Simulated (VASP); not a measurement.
System: BaSn$_{5}$, space group P6/mmm (No. 191), 6 atoms in the cell.

```xyz
6
Lattice="5.3456 0.0000 0.0000 -2.6728 4.6295 0.0000 0.0000 0.0000 7.0638" Properties=species:S:1:pos:R:3 pbc="T T T"
Ba    5.3456    0.0000    3.5319
Sn    2.6728    1.5432    5.5867
Sn    2.6728    4.6295    7.0638
Sn    2.6728    1.5432    1.4771
Sn    0.0000    3.0863    1.4771
Sn    0.0000    3.0863    5.5867
```

Method: PBEsol, VASP PAW PBE potentials, release 64 (Ba_sv, Sn_d), no spin polarisation, no spin-orbit coupling, 9×9×5 k mesh in the self-consistent step, 520 eV cutoff, Methfessel-Paxton smearing of 0.1 eV (VASP 6.6.1).

What will the density of states look like?

It is a metal. The density of states at the Fermi level is about 2.7 per eV and cell (mean within 0.25 eV), or 0.45 per atom. By projected weight, the states within 0.3 eV of the Fermi level are Sn p (68 %) and Sn s (17 %). The tallest peak in the window is at 2.4 eV; by projected weight it is Sn p (47 %) and Ba d (32 %).

The density of states was taken on a 14×14×8 mesh with the tetrahedron method. The PAW data sets were made with another functional. Spin-orbit coupling is left out, which matters for Ba and Sn. The cell was derived from a database entry in an earlier step, so it needn't be the measured one.

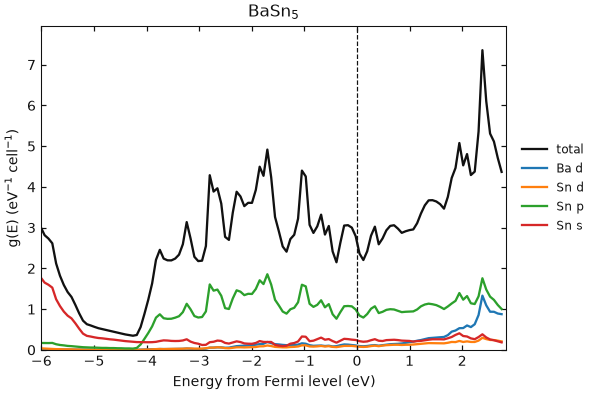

Density of states. Energies are counted from the Fermi level. The partial curves are projected inside the PAW spheres; the rest of the total lies in parts that aren't drawn and between the spheres.

Time and hardware: the VASP run behind this (6 atoms in its input) took 4.5 min of wall time on 4 MPI ranks of Intel Xeon 6975P-C (Granite Rapids). Command: `mpirun -np 4 vasp_std > vasp.out`. The host was shared, so the time is rough.
